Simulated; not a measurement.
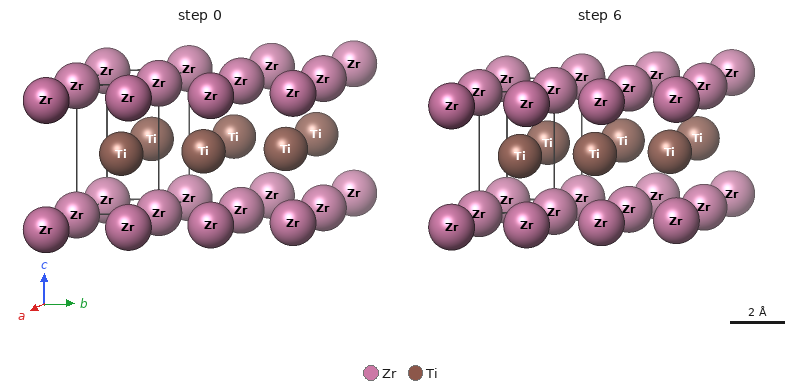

The structure of a crystal of ZrTi (set up in P-6m2) before (left) and after (right) a relaxation, at one scale.

Style: spheres-only. Shown: the cell of the calculation, repeated 2 × 3 × 1 with one cell outlined, slightly off an axis.

The run lets cell and atoms move.

Theory: Kohn-Sham DFT of a periodic cell, PBEsol, built-in PAW.

Input file:
```yaml
crystal:
  lattice:
    - [3.1089941869, 0.0, 0.0]
    - [-1.5544970934, 2.6924679461, 0.0]
    - [0.0, 0.0, 4.920467]
  atoms:
    - { symbol: Zr, position: [0.0, 0.0, 0.0] }
    - { symbol: Ti, position: [0.3333333333, 0.6666666667, 0.5] }
hamiltonian:
  xc: pbesol
  pseudopotentials: { kind: paw }
kpoints:
  mp_grid: { grid: [10, 10, 6] }
scf:
  occupations: { method: fermi_dirac, width: 0.05 }
output:
  forces: true
  stress: true
  eigenvalues: true
relax:
  f_tol: 0.01
  max_steps: 40
  cell: { stress_tol: 0.05, p_target: 30.0 }
```

Launched with:
```bash
dft run input.yaml --threads 2 --pin off --max-ram 5632MiB --backend cpu --events-out ev --progress --plain --runs-dir out
```

Question: Describe what moved and what it gained.

Answer: The atoms keep their places relative to the cell (all moves are under 0.005 Å). Cell: a = b 3.109 → 2.831 Å (−8.9 %), c 4.920 → 4.611 Å (−6.3 %). Volume −22.3 %. Some distances before and after: Zr–Zr 3.109 → 2.831 Å, Ti–Ti 3.109 → 2.831 Å, Ti–Zr 3.045 → 2.826 Å. The space group stays P-6m2 (No. 187). After 5 accepted moves (6 points after the start) the energy has risen by 284 meV per atom. With the target pressure of 30 GPa, the enthalpy E + pV changes by −576 meV per atom. All forces vanish by symmetry, so only the cell relaxes. Pressure: −4.45 GPa at the start and 30.01 GPa at the end. The SCF was repeated once at an unchanged geometry on a basis and grid sized afresh for the cell, which shifted the energy by 0.5 meV per atom at most.

Run time: the PBEsol cell relaxation behind this (2 atoms in its input) needed 16 s of wall time on 2 threads of Arm Neoverse V1, with a peak memory of 0.37 GiB. The host was shared, and the program was a development build.
